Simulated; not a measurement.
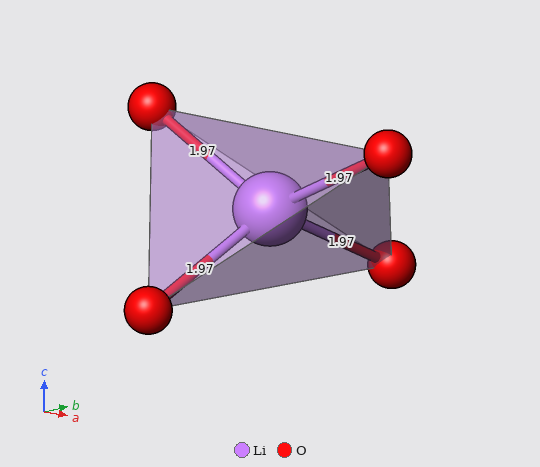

Coordination of Li in LiHO (P4/nmm); bond lengths in Å. Continuous shape measures are computed against ideal polyhedra (0 is ideal; above about 3 the distortion is strong). Origin: coordinates from a relaxation with the program, DFT PBE, scalar-relativistic, plane waves, PAW.

Question: Name the coordination polyhedron and say how regular it is.

Answer: LiO4: a strongly distorted tetrahedron (coordination number 4, S = 3.00; next best see-saw, S = 5.4).

Question: Does the central atom sit at the centroid of its ligands?

Answer: Yes, to within 0.01 Å; the site symmetry is -4m2.

Question: Estimate τ4 from the two largest angles.

Answer: The largest angles are 129.4° and 129.4°, so τ4 = 0.72 (1 for a tetrahedron, 0 for a square plane).

Cost: the PBE cell relaxation behind this (6 atoms in its input) needed 11 s of wall time on one thread of Arm Neoverse V1, with a peak memory of 0.34 GiB. The host was shared, so the time is rough. The program was a development build.
